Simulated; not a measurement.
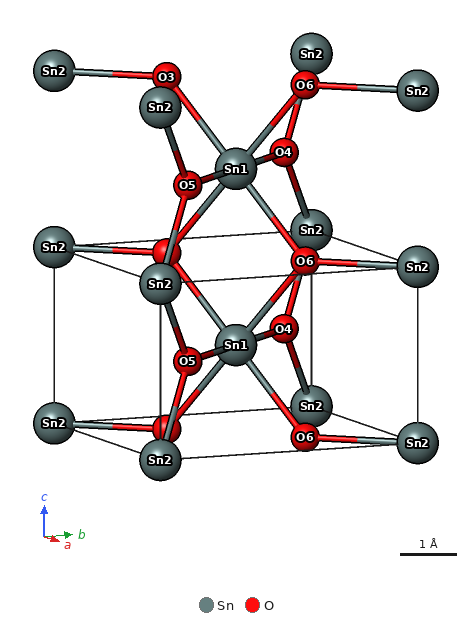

Fig. 1: The input geometry (ball-and-stick view of the cell of the calculation, set on other vectors, repeated 1 × 1 × 2, seen slightly off an axis; atoms are numbered from 1 in the order of the input). Near neighbours in the crystal (not all of them lie inside the picture): Sn has 6 O at 2.08 to 2.13 Å; O has 3 Sn at 2.08 to 2.13 Å.

# Band-structure calculation, with input and output: SnO2

The run: band-structure calculation of SnO2 (Pnnm, 6 atoms in the cell). Method and program: DFT, r2SCAN, plane waves, PAW, no spin polarisation.

The structure derives from a Materials Project entry. The geometry comes from this level: r2SCAN (a point of a series of strains). It belongs to a series of runs on one base structure; here: uniaxial_x strain +5.8%. Figures and captions count atoms from 1; the log counts them from 0 in places.

Output
```
scf.n_extra_bands = 5 over 26 filled bands (N_el = 52.0): the run solves 31 bands
Engine: dft, aarch64-unknown-linux-gnu
Pseudopotentials: kind: paw
Pseudopotential: Sn, paw, valence charge 14, recommended cutoff 500 eV (meta_gga), Sn.paw
Pseudopotential: O, paw, valence charge 6, recommended cutoff 500 eV (meta_gga), O.paw
Functional definition: r2SCAN
  parameter k0 = 0.174
  parameter k1 = 0.065
  parameter a1 = 4.9479
  exchange = r2scan_x(k0 = k0, k1 = k1, a1 = a1)
  correlation = r2scan_c
Crystal: 6 atoms, lattice volume = 76.730 Å³
Basis set: ecut = 500 eV, 1953 PW (Γ), exchange–correlation on 160×144×96 points (64 copies of the dense FFT grid, shifted against one another)
Bands: 31, of which v1, the nominal top of the filled ones, is band 26 counted from 1 (25 counted from 0)
Symmetry: 8 space group operations
Space group: Pnnm (ITA 58), of the structure as read, at distance tolerance 4.2e-5 Å
k-points: 80 of 288
Non-local potential: Sn, projectors of the file, l = 0: 2, l = 1: 2, l = 2: 2, l = 3: 2
Non-local potential: O, projectors of the file, l = 0: 2, l = 1: 2, l = 2: 1
PAW form: soft (Blöchl's): semilocal exchange-correlation on the pseudo side does not see the compensation charge
PAW frozen core: Sn, regenerated for the run's functional (the file was generated under x = pbe(κ = 0.804, μ = 0.2195149727645171), c = pbe(β = 0.06672455060314922))
PAW frozen core: O, regenerated for the run's functional (the file was generated under x = pbe(κ = 0.804, μ = 0.2195149727645171), c = pbe(β = 0.06672455060314922))
PAW one-centre angular grid: Sn, 590 points (default); XC on 249 of its mesh's 2787 points in the sphere
PAW one-centre angular grid: O, 302 points (default); XC on 160 Gauss nodes
Initial density: superposition of atomic densities (neutral atoms: chi_scale 0, normalization atom), corrected by the library's trained network
Initial wavefunctions: pseudopotential atomic-orbital guess
Functional: x = r2scan, c = r2scan; τ floored in thin density (d = 2e-4 eV/Å³)
SCF iter   1: F=—  HF=-14352.160609 eV  |F-HF|=—  |Δ(HF+E_count)|=         —  Δρ=1.03e-2  dr2=6.15e-2  dr2_τ=2.33e-1  ethr=1.77e-3  ⟨swp⟩=4.1  Hψ=9534  notcnv=0  defer=240
preconditioner: auto → Resta (q_TF=auto, 2.557 Å⁻¹)  ε∞=3.4  [insulator: Δε(μ)=1.340 eV  Ē_g=19.736 eV  n_scr=20 (ndim 8)  ℏωp=30.6 eV  f_vac=0.044  ε∞_Penn≈3.4]
SCF iter   2: F=—  HF=-14352.251118 eV  |F-HF|=—  |Δ(HF+E_count)|=   9.05e-2  Δρ=6.08e-3  dr2=1.59e-2  dr2_τ=1.10e-3  ethr=1.18e-4  ⟨swp⟩=2.0  Hψ=4559  notcnv=0  defer=240
SCF iter   3: F=—  HF=-14352.249874 eV  |F-HF|=—  |Δ(HF+E_count)|=   1.24e-3  Δρ=9.98e-4  dr2=8.05e-4  dr2_τ=1.40e-4  ethr=3.05e-5  ⟨swp⟩=2.0  Hψ=2560  notcnv=0  defer=240
SCF iter   4: F=—  HF=-14352.249895 eV  |F-HF|=—  |Δ(HF+E_count)|=   2.05e-5  Δρ=3.27e-4  dr2=6.43e-5  dr2_τ=5.78e-6  ethr=1.55e-6  ⟨swp⟩=2.2  Hψ=3760  notcnv=0  defer=240
SCF iter   5: F=—  HF=-14352.249902 eV  |F-HF|=—  |Δ(HF+E_count)|=   7.22e-6  Δρ=1.16e-4  dr2=1.34e-5  dr2_τ=6.98e-7  ethr=1.24e-7  ⟨swp⟩=2.0  Hψ=3565  notcnv=0  defer=109
SCF iter   6: F=—  HF=-14352.249899 eV  |F-HF|=—  |Δ(HF+E_count)|=   2.60e-6  Δρ=5.16e-5  dr2=2.32e-6  dr2_τ=6.60e-8  ethr=2.57e-8  ⟨swp⟩=2.6  Hψ=4301  notcnv=0  defer=107
SCF iter   7: F=-14352.249899 eV  HF=-14352.249899 eV  |F-HF|=3.16e-9  |Δ(HF+E_count)|=   5.01e-7  Δρ=5.62e-6  dr2=2.53e-8  dr2_τ=1.49e-9  ethr=1.92e-10  ⟨swp⟩=14.2  Hψ=21606  notcnv=0
SCF 1 converged in 7 iterations: F = -14352.249899 eV  dr2 = 2.53e-8
  greatest PAW one-centre occupation: 0.995 electrons in one spin orbital (limit 2), on the Sn atom at site 1 (counted from 0), in its partial waves of l = 2
```

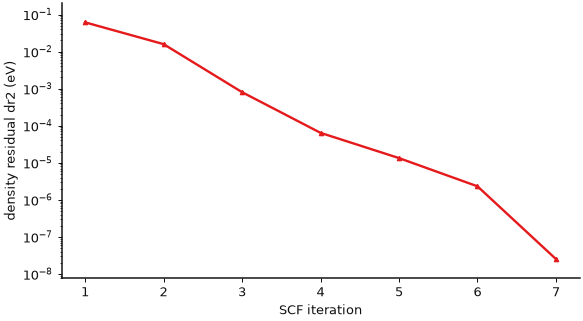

Fig. 2: Convergence of the self-consistent field: density residual dr2 against the SCF iteration. The residual falls at every step.

```
NSCF: frozen V_eff on 6 k-points
SCF converged after 7 iterations
Free energy (F): -14352.249899 eV
Harris-Foulkes:  -14352.249899 eV  (|F-HF|=3.16e-9)
Internal energy: -14352.249899 eV  (E = F + TS)
E sigma→0 (E₀):  -14352.249899 eV
Fermi energy:    8.030406 eV
--- Per-component energies (eV) ---
  E_band       = -207.683163
  E_kinetic    = 1078.767078
  E_local      = -3018.157971  (includes V_loc(G=0)·N_el)
  E_nonlocal   = 130.556113
  E_hartree    = 1548.402919
  E_xc         = -1034.067757
  E_vxc        = -620.428297  (∫ρ·V_xc dr)
  E_paw        = -8984.195409  (= ΣΔE_a)
  E_vpaw       = -914.625550  (= ΣTr[D̂ρ^β])
  E_aug_tail   = 0.004134  (compensation charges beyond the density's cutoff)
  E_vtau       = 39.391077  (kinetic-family band-sum trace: ∫τ·v_τ [+ j·A + Jᵃ·Aᵃ] dr)
  E_ewald      = -4074.901882
  E_core_change = 1.342876  (= ΣΔE_core)
  E_smearing   = -0.000000  (= −TS)
  E_closure    = 0.000000  (closes the sum)
  Σ components = -14352.249899   (vs F -14352.249899, Δ=0.00e0)
--- Forces (eV/Å), atoms counted from 1 ---
  atom   1  Sn     0.00000000     0.00000000     0.00000000
  atom   2  Sn     0.00000000     0.00000000     0.00000000
  atom   3  O     -0.00095387    -0.00191574     0.00000000
  atom   4  O     -0.00095387     0.00191574     0.00000000
  atom   5  O      0.00095387    -0.00191574     0.00000000
  atom   6  O      0.00095387     0.00191574     0.00000000
  max |Σ_I F_I| component: 0.00e0 eV/Å
--- Stress (GPa, compression-positive) ---
      -12.870873       0.000000       0.000000
        0.000000      -7.789639       0.000000
        0.000000       0.000000      -7.369049
  P = ⅓ Tr σ = -9.3432 GPa (-93.432 kbar)
--- Band table (eV; the first three rows and the last of 80) ---
  k-point 0: bands = ["-13.6240", "-12.9413", "-12.6608", "-12.6413", "-12.6413", "-12.5509", "-12.5492", "-12.4885", "-12.4623", "-12.4546", "-11.3663", "-9.9084", "-9.7541", "-8.2941", "0.2224", "4.1500", "4.1904", "4.4759", "5.1537", "6.0003", "6.1409", "6.8348", "6.9775", "7.1853", "7.4324", "8.0304", "9.3043", "14.5069", "14.8226", "15.1524", "18.8913"]
  k-point 1: bands = ["-13.5497", "-12.8556", "-12.7994", "-12.7974", "-12.6368", "-12.5599", "-12.5441", "-12.4880", "-12.4782", "-12.4744", "-11.2991", "-9.6557", "-9.5151", "-8.3957", "0.2348", "4.2972", "4.3037", "4.3267", "5.1692", "5.2566", "5.8727", "6.2787", "6.4197", "7.2409", "7.4519", "7.9249", "10.2783", "14.7896", "15.4532", "15.7987", "18.0721"]
  k-point 2: bands = ["-13.3541", "-13.1165", "-13.1110", "-12.6910", "-12.5734", "-12.5704", "-12.5304", "-12.5113", "-12.5098", "-12.4876", "-11.0596", "-9.1080", "-8.9984", "-8.7114", "0.3042", "3.5998", "4.0361", "4.6142", "4.6749", "5.3563", "5.3720", "5.4651", "5.5510", "7.1716", "7.3446", "7.6048", "11.8849", "15.1547", "16.8535", "17.2168", "17.3540"]
  k-point 79: bands = ["-13.4744", "-13.4744", "-12.8951", "-12.8951", "-12.5573", "-12.5573", "-12.4989", "-12.4989", "-12.4350", "-12.4350", "-9.7981", "-9.7981", "-8.4239", "-8.4239", "0.4994", "0.4994", "3.3273", "3.3273", "5.5431", "5.5431", "5.6323", "5.6323", "7.1187", "7.1187", "7.2379", "7.2379", "13.0411", "13.0411", "17.2193", "17.2193", "19.4923"]
```

File bands.tsv
```
# k_distance	band_0	band_1	band_2	band_3	band_4	band_5	band_6	band_7	band_8	band_9	band_10	band_11	band_12	band_13	band_14	band_15	band_16	band_17	band_18	band_19	band_20	band_21	band_22	band_23	band_24	band_25	band_26	band_27	band_28	band_29	band_30
# fermi_ev = 8.030406
# lock_threshold_ev = 1e-6
# [0, 0, 0] at k_distance = 0.000000
# [0, 0.5000096244, 0] at k_distance = 0.659914
# [0.4999903756, 0.5000096244, 0] at k_distance = 1.283652
# [0, 0, 0.5] at k_distance = 2.620938
# [0, 0.5000096244, 0.5] at k_distance = 3.280852
# [0.4999903756, 0.5000096244, 0.5] at k_distance = 3.904590
# levels_relative_to = fermi_ev
# free_energy_ev = -14352.249899
# largest_residual_norms_ev = 7.914e-4 8.496e-4 6.348e-4 7.027e-4 6.316e-4 6.803e-4 5.207e-4 5.745e-4 5.077e-4 5.918e-4 3.644e-4 2.831e-4 3.367e-4 3.743e-4 1.803e-3 2.513e-3 1.265e-3 2.399e-3 1.490e-3 1.342e-3 1.750e-3 1.844e-3 9.878e-4 1.396e-3 7.323e-4 1.849e-3 1.289e-3 1.269e-3 1.263e-3 1.652e-3 2.391e-3
0.000000	-21.654366	-20.971661	-20.691253	-20.671707	-20.671690	-20.581345	-20.579602	-20.518889	-20.492739	-20.485002	-19.396681	-17.938774	-17.784542	-16.324549	-7.808036	-3.880446	-3.839986	-3.554463	-2.876718	-2.030149	-1.889488	-1.195627	-1.052935	-0.845120	-0.597996	0.000000	1.273875	6.476446	6.792190	7.121992	10.860881
0.659914	-21.341558	-21.341536	-20.682458	-20.682457	-20.666178	-20.666178	-20.547423	-20.547422	-20.495324	-20.495324	-18.711575	-18.711528	-16.997033	-16.996984	-6.334086	-6.333982	-2.806289	-2.806211	-2.799978	-2.799929	-1.760442	-1.760395	-1.105253	-1.105248	-0.659594	-0.659574	4.405299	4.405435	7.587052	7.587060	11.081901
1.283652	-21.408051	-21.408051	-20.673285	-20.673285	-20.669464	-20.669464	-20.544027	-20.544027	-20.488139	-20.488139	-17.949526	-17.949526	-17.827067	-17.827067	-5.433715	-5.433715	-3.726096	-3.726096	-2.742872	-2.742872	-1.746421	-1.746421	-1.187079	-1.187079	-0.872757	-0.872757	4.869491	4.869491	7.893013	7.893013	11.065205
2.620938	-21.494528	-21.494528	-20.912048	-20.912048	-20.586194	-20.586194	-20.533173	-20.533173	-20.470106	-20.470106	-17.950599	-17.950599	-16.396848	-16.396848	-6.876387	-6.876387	-4.053564	-4.053564	-3.678703	-3.678703	-2.440276	-2.440276	-1.475967	-1.475967	-1.156981	-1.156981	6.242923	6.242923	10.047535	10.047535	11.023782
3.280852	-21.632849	-21.632849	-20.692012	-20.692012	-20.581778	-20.581778	-20.527812	-20.527812	-20.458045	-20.458045	-18.183404	-18.183404	-16.229566	-16.229566	-6.626847	-6.626847	-5.309445	-5.309445	-3.982263	-3.982263	-1.698366	-1.698366	-0.888693	-0.888693	-0.705543	-0.705543	6.498488	6.498488	8.260594	8.260594	11.556459
3.904590	-21.504763	-21.504763	-20.925490	-20.925490	-20.587710	-20.587710	-20.529306	-20.529306	-20.465392	-20.465392	-17.828483	-17.828483	-16.454290	-16.454290	-7.531026	-7.531026	-4.703096	-4.703096	-2.487340	-2.487340	-2.398072	-2.398071	-0.911744	-0.911744	-0.792553	-0.792553	5.010687	5.010687	9.188940	9.188940	11.461881
```

File rho_z.tsv
```
# z_ang	rho[e/angstrom^3]
# format = dft-planar-average/11
# lattice	5.036624347	0.000000000	0.000000000
# lattice	0.000000000	4.760697778	0.000000000
# lattice	0.000000000	0.000000000	3.200051490
# sites	6
# site	50	2.518312174	2.380348889	1.600025745
# site	50	0.000000000	0.000000000	0.000000000
# site	8	1.571638550	1.440134998	0.000000000
# site	8	4.089950723	0.940213891	1.600025745
# site	8	0.946673624	3.820483887	1.600025745
# site	8	3.464985798	3.320562779	0.000000000
0.000000	1.127493e0
0.133335	1.054110e0
0.266671	8.666959e-1
0.400006	6.412245e-1
0.533342	4.521150e-1
0.666677	3.377592e-1
0.800013	3.010735e-1
0.933348	3.377592e-1
1.066684	4.521150e-1
1.200019	6.412245e-1
1.333355	8.666959e-1
1.466690	1.054110e0
1.600026	1.127493e0
1.733361	1.054110e0
1.866697	8.666959e-1
2.000032	6.412245e-1
2.133368	4.521150e-1
2.266703	3.377592e-1
2.400039	3.010735e-1
2.533374	3.377592e-1
2.666710	4.521150e-1
2.800045	6.412245e-1
2.933381	8.666959e-1
3.066716	1.054110e0
```

File v_z.tsv
```
# z_ang	v_es[eV]	v_tot[eV]
# format = dft-planar-average/11
# xc	r2scan
# density_cutoff_ev	2000
# datasets	Sn=:simpson_from_first_knot:soft:shift=0	O=:simpson_from_first_knot:soft:shift=0
# lattice	5.036624347	0.000000000	0.000000000
# lattice	0.000000000	4.760697778	0.000000000
# lattice	0.000000000	0.000000000	3.200051490
# sites	6
# site	50	2.518312174	2.380348889	1.600025745
# site	50	0.000000000	0.000000000	0.000000000
# site	8	1.571638550	1.440134998	0.000000000
# site	8	4.089950723	0.940213891	1.600025745
# site	8	0.946673624	3.820483887	1.600025745
# site	8	3.464985798	3.320562779	0.000000000
0.000000	6.097578e0	-6.948346e0
0.133335	6.193823e0	-6.713508e0
0.266671	6.494970e0	-5.939039e0
0.400006	6.966060e0	-4.654322e0
0.533342	7.628741e0	-3.158895e0
0.666677	8.232487e0	-1.931011e0
0.800013	8.404244e0	-1.488960e0
0.933348	8.232487e0	-1.931011e0
1.066684	7.628741e0	-3.158895e0
1.200019	6.966060e0	-4.654322e0
1.333355	6.494970e0	-5.939039e0
1.466690	6.193823e0	-6.713508e0
1.600026	6.097578e0	-6.948346e0
1.733361	6.193823e0	-6.713508e0
1.866697	6.494970e0	-5.939039e0
2.000032	6.966060e0	-4.654322e0
2.133368	7.628741e0	-3.158895e0
2.266703	8.232487e0	-1.931011e0
2.400039	8.404244e0	-1.488960e0
2.533374	8.232487e0	-1.931011e0
2.666710	7.628741e0	-3.158895e0
2.800045	6.966060e0	-4.654322e0
2.933381	6.494970e0	-5.939039e0
3.066716	6.193823e0	-6.713508e0
```

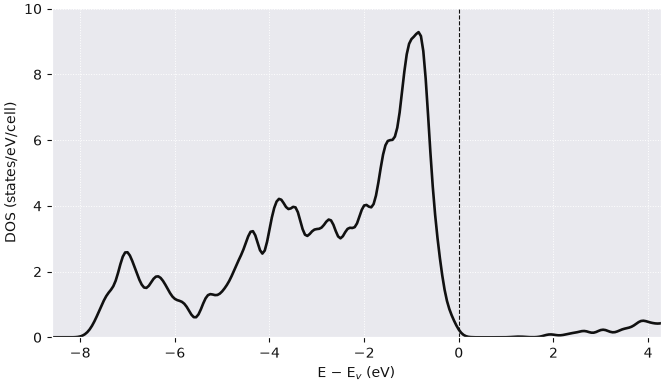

Fig. 3: Density of states (the curve is built from the levels of the k mesh with Gaussians 0.3 eV wide, which also blur the band edges), with energies from the valence-band top. There is a gap of 1.27 eV on the k-point mesh. Small ripples come from the finite k-point mesh.

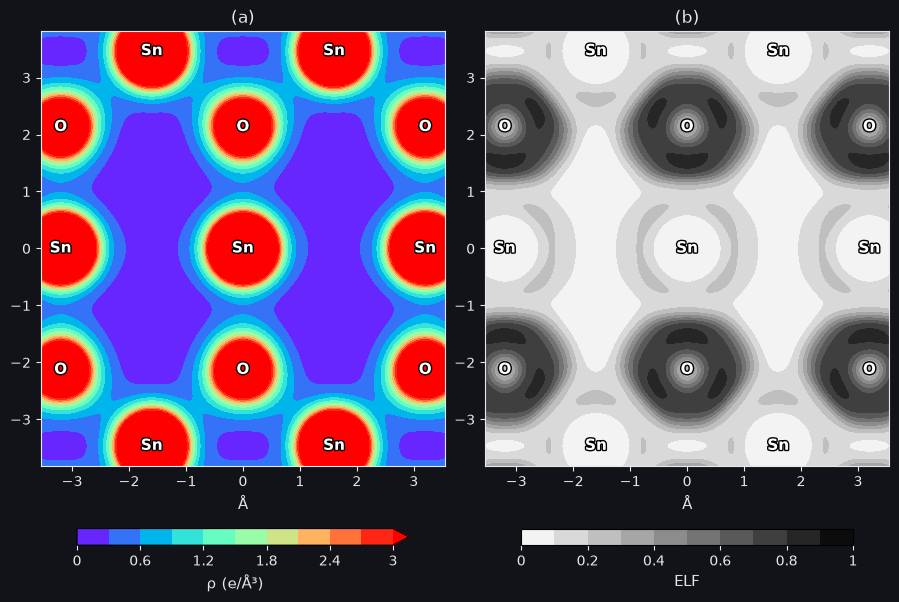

Fig. 4: (a) valence charge density (pseudo); (b) ELF on the (110) plane of the conventional cell. Sn–O (2.08 Å): ρ is about 0.63 e/Å³ halfway; the ELF is about 0.25 at the midpoint. Sn–O (2.13 Å): ρ is about 0.56 e/Å³ halfway; the ELF is about 0.20 at the midpoint. Away from the nuclei the density in this plane falls to 0.04 e/Å³ at its lowest. The fields are those of the smooth PAW valence density.

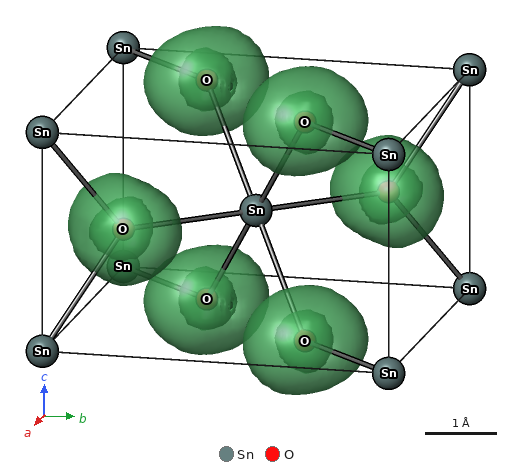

Fig. 5: Isosurface of the electron localisation function at 0.75 (green), seen slightly off an axis. Core shells and regions of very low density are left out. Sticks mark near contacts. The outline is the cell set on symmetry axes. Profiles from the grid: Sn–O (2.08 Å): the ELF is about 0.25 at the midpoint. Sn–O (2.13 Å): the ELF is about 0.20 at the midpoint.

This output came from the following input.

The input
```yaml
crystal:
  lattice:
    - [5.0366243471, 0.0, 0.0]
    - [0.0, 4.7606977778, 0.0]
    - [0.0, 0.0, 3.2000514904]
  atoms:
    - { symbol: Sn, position: [0.5, 0.5, 0.5] }
    - { symbol: Sn, position: [0.0, 0.0, 0.0] }
    - { symbol: O, position: [0.3120420427, 0.3025050246, 0.0] }
    - { symbol: O, position: [0.8120420427, 0.1974949754, 0.5] }
    - { symbol: O, position: [0.1879579573, 0.8025050246, 0.5] }
    - { symbol: O, position: [0.6879579573, 0.6974949754, 0.0] }
kpoints:
  mp_grid: { grid: [6, 6, 8] }
  band_path:
    path:
      - [0.0, 0.0, 0.0]
      - [0.0, 0.5000096244, 0.0]
      - [0.4999903756, 0.5000096244, 0.0]
      - [0.0, 0.0, 0.5]
      - [0.0, 0.5000096244, 0.5]
      - [0.4999903756, 0.5000096244, 0.5]
    npoints: 1
hamiltonian:
  xc: r2scan
scf:
  occupations: { method: fixed }
  n_extra_bands: 5
output:
  forces: true
  stress: true
  eigenvalues: true
  write_density: true
  write_potential: true
  elf: true
  volumetric_format: npy
```

Launch command:
```bash
dft run input.yaml --threads 4 --pin off --max-ram 4608MiB --backend cpu --events-out ev --progress --plain --runs-dir out
```

Summary

- outcome: converged
- space group (tolerance 0.01 Å): Pnnm (58)
- electrons treated: 52
- free energy: −14352.2499 eV
- Fermi energy: 8.030 eV
- gap on the k-point mesh: 1.27 eV
- pressure: −9.34 GPa
- largest force (length of the vector): 0.002 eV/Å
- hardware: 4 threads of Arm Neoverse V2, 128 GiB of memory available, shared host
- wall time: 9.5 s (CPU time 34 s)
- peak memory: 0.62 GiB

Remarks

The cell is under a tension of 9.3 GPa at this level, so it is not at its volume of zero pressure.
